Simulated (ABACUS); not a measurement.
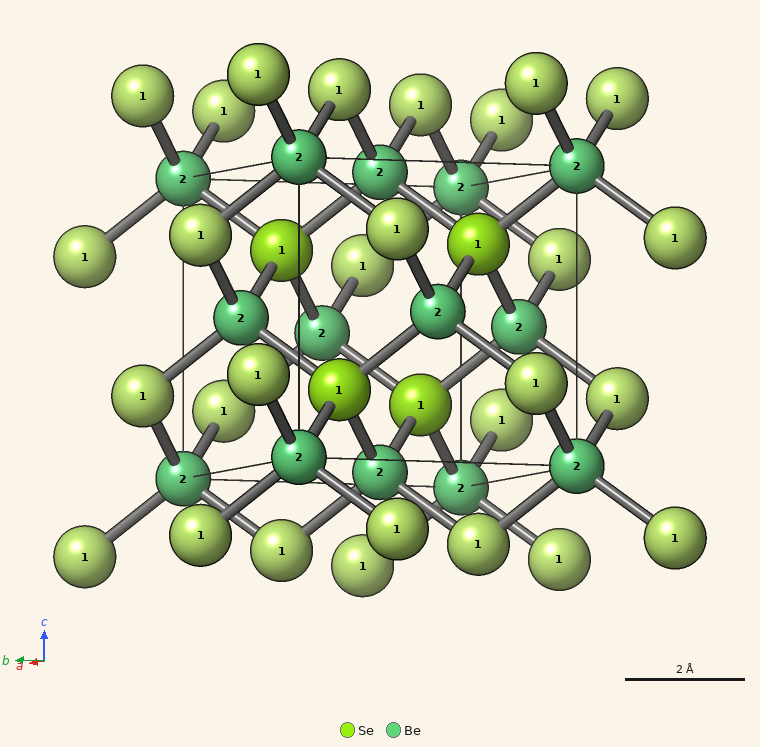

*The structure (ball-and-stick view of the cell 4 times as large as that of the calculation, set on its symmetry axes, seen at an oblique angle; neighbours outside the cell are drawn fainter; atoms are numbered from 1 in the order of the input). An atom can appear more than once, as a periodic image.*

**BeSe: band-structure run (part 1 of 2)**

BeSe (F-43m, 2 atoms in the cell), computed with Kohn-Sham DFT of a periodic cell, LDA, PseudoDojo NC SR 0.4.1 LDA stringent, no spin polarisation (ABACUS 3.10.1).

The structure derives from an entry of the Crystallography Open Database. It belongs to a series of runs on one base structure; here: bands on the converged density.

## Input file
```
INPUT_PARAMETERS
suffix              BeSe
calculation         nscf
basis_type          pw
pseudo_dir          ./
symmetry            -1
dft_functional      pz
ecutwfc             106.0
pseudo_rcut         7
nspin               1
nbands              24
ks_solver           dav
smearing_method     fd
smearing_sigma      0.00367493
scf_thr             1e-08
scf_nmax            100
mixing_type         broyden
mixing_beta         0.7
init_chg            file
pw_diag_thr         1e-07
out_band            1
kpar                4
```

## File STRU
```
ATOMIC_SPECIES
Se 78.9710 Se.upf
Be 9.0122 Be.upf

LATTICE_CONSTANT
1.8897261246

LATTICE_VECTORS
-2.5350000000 0.0000000000 2.5350000000
0.0000000000 2.5350000000 2.5350000000
-2.5350000000 2.5350000000 0.0000000000

ATOMIC_POSITIONS
Direct

Se
0.0
1
0.2500000000 0.2500000000 0.2500000000 1 1 1

Be
0.0
1
0.0000000000 0.0000000000 0.0000000000 1 1 1
```

## File KPT
```
K_POINTS
12
Line
0.00000000 0.00000000 0.00000000 10 // G
0.50000000 0.00000000 0.50000000 10 // X
0.50000000 0.25000000 0.75000000 10 // W
0.37500000 0.37500000 0.75000000 10 // K
0.00000000 0.00000000 0.00000000 10 // G
0.50000000 0.50000000 0.50000000 10 // L
0.62500000 0.25000000 0.62500000 10 // U
0.50000000 0.25000000 0.75000000 10 // W
0.50000000 0.50000000 0.50000000 10 // L
0.37500000 0.37500000 0.75000000 1 // K
0.62500000 0.25000000 0.62500000 10 // U
0.50000000 0.00000000 0.50000000 1 // X
```

Launch command:
```bash
OMP_NUM_THREADS=1 mpirun -np 4 abacus > log
```

## Output
```
ABACUS v3.10.1

               Atomic-orbital Based Ab-initio Computation at UStc

 ------------------------------------------------------------------------------------

 READING GENERAL INFORMATION
                           global_out_dir = OUT.BeSe/
                           global_in_card = INPUT
                               pseudo_dir = ./
                              orbital_dir =
                                    DSIZE = 4
                                    GSIZE = 1

 READING UNITCELL INFORMATION
                                    ntype = 2
                  lattice constant (Bohr) = 1.88973
              lattice constant (Angstrom) = 1

 READING ATOM TYPE 1
                               atom label = Se
                      L=0, number of zeta = 1
                      L=1, number of zeta = 1
                      L=2, number of zeta = 1
             number of atom for this type = 1

 READING ATOM TYPE 2
                               atom label = Be
                      L=0, number of zeta = 1
                      L=1, number of zeta = 1
                      L=2, number of zeta = 1
             number of atom for this type = 1

                        TOTAL ATOM NUMBER = 2
DIRECT COORDINATES
    atom                   x                   y                   z     mag                  vx                  vy                  vz
taud_Se1            0.2500000000        0.2500000000        0.2500000000  0.0000        0.0000000000        0.0000000000        0.0000000000
taud_Be1            0.0000000000        0.0000000000        0.0000000000  0.0000        0.0000000000        0.0000000000        0.0000000000

                          Volume (Bohr^3) = 219.867
                             Volume (A^3) = 32.5809

 Lattice vectors: (Cartesian coordinate: in unit of a_0)
               -2.535                  +0              +2.535
                   +0              +2.535              +2.535
               -2.535              +2.535                  +0
 Reciprocal vectors: (Cartesian coordinate: in unit of 2 pi/a_0)
            -0.197239           -0.197239           +0.197239
            +0.197239           +0.197239           +0.197239
            -0.197239           +0.197239           -0.197239
 The esolver type has been set to : ksdft_pw

                PAO radial cut off (Bohr) = 7

 Read in pseudopotential file is Se.upf
                     pseudopotential type = NC
          exchange-correlation functional = SLAPWNOGXNOGC
                 nonlocal core correction = 1
                        valence electrons = 24
                                     lmax = 2
                           number of zeta = 5
                     number of projectors = 6
                           L of projector = 0
                           L of projector = 0
                           L of projector = 1
                           L of projector = 1
                           L of projector = 2
                           L of projector = 2
 XC functional updated to : pz
          exchange-correlation functional = PZ
                PAO radial cut off (Bohr) = 7

 Read in pseudopotential file is Be.upf
                     pseudopotential type = NC
          exchange-correlation functional = SLAPWNOGXNOGC
                 nonlocal core correction = 0
                        valence electrons = 4
                                     lmax = 1
                           number of zeta = 2
                     number of projectors = 4
                           L of projector = 0
                           L of projector = 0
                           L of projector = 1
                           L of projector = 1
 XC functional updated to : pz
          exchange-correlation functional = PZ
     initial pseudo atomic orbital number = 15

 SETUP THE ELECTRONS NUMBER
            electron number of element Se = 24
      total electron number of element Se = 24
            electron number of element Be = 4
      total electron number of element Be = 4
            AUTOSET number of electrons:  = 28
                           occupied bands = 14
                                   NBANDS = 24
                                   NLOCAL = 18

%%%%%%%%%%%%%%%%%%%%%%%%%%%%%%%%%%%%%%%%%%%%%%%%%%%%%%%%%%%%%%%%%%%%%%%%%%%%%%%%%%%%%%%%%%%%%%%%%%%%%%%%%%
 Warning: the number of valence electrons in pseudopotential > 6 for Se: [Ar] 3d10 4s2 4p4
 Warning: the number of valence electrons in pseudopotential > 2 for Be: [He] 2s2
 Pseudopotentials with additional electrons can yield (more) accurate outcomes, but may be less efficient.
 If you're confident that your chosen pseudopotential is appropriate, you can safely ignore this warning.
%%%%%%%%%%%%%%%%%%%%%%%%%%%%%%%%%%%%%%%%%%%%%%%%%%%%%%%%%%%%%%%%%%%%%%%%%%%%%%%%%%%%%%%%%%%%%%%%%%%%%%%%%%

 SETUP THE PLANE WAVE BASIS
 energy cutoff for charge/potential (unit:Ry) = 424
            fft grid for charge/potential = [ 45, 45, 45 ]
                        fft grid division = [ 1, 1, 1 ]
        big fft grid for charge/potential = [ 45, 45, 45 ]
                                     nbxx = 91125
                                     nrxx = 91125

 SETUP PLANE WAVES FOR CHARGE/POTENTIAL
                    number of plane waves = 32455
                         number of sticks = 1345

 PARALLEL PW FOR CHARGE/POTENTIAL
     PROC   COLUMNS(POT)             PW
        1           1345          32455
 --------------- sum -------------------
        1           1345          32455
                            number of |g| = 331
                                  max |g| = 38.2806
                                  min |g| = 0

----------- Double Check Mixing Parameters Begin ------------
mixing_type: broyden
mixing_beta: 0.7
mixing_gg0: 1
mixing_gg0_min: 0.1
mixing_ndim: 8
----------- Double Check Mixing Parameters End ------------

 SETUP K-POINTS
                                    nspin = 1
                                   nkstot = 102
K-POINTS DIRECT COORDINATES
 KPOINTS    DIRECT_X    DIRECT_Y    DIRECT_Z  WEIGHT
       1  0.00000000  0.00000000  0.00000000  1.0000
       2  0.05000000  0.00000000  0.05000000  1.0000
       3  0.10000000  0.00000000  0.10000000  1.0000
       4  0.15000000  0.00000000  0.15000000  1.0000
       5  0.20000000  0.00000000  0.20000000  1.0000
       6  0.25000000  0.00000000  0.25000000  1.0000
       7  0.30000000  0.00000000  0.30000000  1.0000
       8  0.35000000  0.00000000  0.35000000  1.0000
       9  0.40000000  0.00000000  0.40000000  1.0000
      10  0.45000000  0.00000000  0.45000000  1.0000
      11  0.50000000  0.00000000  0.50000000  1.0000
      12  0.50000000  0.02500000  0.52500000  1.0000
      13  0.50000000  0.05000000  0.55000000  1.0000
      14  0.50000000  0.07500000  0.57500000  1.0000
      15  0.50000000  0.10000000  0.60000000  1.0000
      16  0.50000000  0.12500000  0.62500000  1.0000
      17  0.50000000  0.15000000  0.65000000  1.0000
      18  0.50000000  0.17500000  0.67500000  1.0000
      19  0.50000000  0.20000000  0.70000000  1.0000
      20  0.50000000  0.22500000  0.72500000  1.0000
      21  0.50000000  0.25000000  0.75000000  1.0000
      22  0.48750000  0.26250000  0.75000000  1.0000
      23  0.47500000  0.27500000  0.75000000  1.0000
      24  0.46250000  0.28750000  0.75000000  1.0000
      25  0.45000000  0.30000000  0.75000000  1.0000
      26  0.43750000  0.31250000  0.75000000  1.0000
      27  0.42500000  0.32500000  0.75000000  1.0000
      28  0.41250000  0.33750000  0.75000000  1.0000
      29  0.40000000  0.35000000  0.75000000  1.0000
      30  0.38750000  0.36250000  0.75000000  1.0000
[... 72 further k points ...]

           k-point number in this process = 26
       minimum distributed K point number = 25

[... K-POINTS CARTESIAN COORDINATES: 26 rows ...]

[... K-POINTS DIRECT COORDINATES: 26 rows ...]

 SETUP PLANE WAVES FOR WAVE FUNCTIONS
     energy cutoff for wavefunc (unit:Ry) = 106
              fft grid for wave functions = [ 45, 45, 45 ]
                    number of plane waves = 4957
                         number of sticks = 379

 PARALLEL PW FOR WAVE FUNCTIONS
     PROC   COLUMNS(POT)             PW
        1            379           4957
 --------------- sum -------------------
        1            379           4957

 SETUP NONLOCAL PSEUDOPOTENTIALS IN PLANE WAVE BASIS
 Se non-local projectors:
 projector 1 L=0
 projector 2 L=0
 projector 3 L=1
 projector 4 L=1
 projector 5 L=2
 projector 6 L=2
 Be non-local projectors:
 projector 1 L=0
 projector 2 L=0
 projector 3 L=1
 projector 4 L=1
      TOTAL NUMBER OF NONLOCAL PROJECTORS = 26

 Init Non-Local PseudoPotential table :
 Init Non-Local-Pseudopotential done.

                                     npwx = 4088

 Make real space PAO into reciprocal space.
       max mesh points in Pseudopotential = 701
     dq(describe PAO in reciprocal space) = 0.01
                                    max q = 1240

 number of pseudo atomic orbitals for Se is 5
WARNING: norm of atomic wavefunction # 4 of atomic type Se is 0.999995, renormalized
WARNING: norm of atomic wavefunction # 5 of atomic type Se is 0.999481, renormalized

 number of pseudo atomic orbitals for Be is 2
WARNING: norm of atomic wavefunction # 2 of atomic type Be is 0.998085, renormalized

 -------------------------------------------
 NONSELF-CONSISTENT
 -------------------------------------------
                                 init_chg = file
 try to read charge from file
 Read in the charge density: OUT.BeSe//BeSe-CHARGE-DENSITY.restart
```

The ABACUS run behind this: 2 atoms in its input, one SCF iteration.
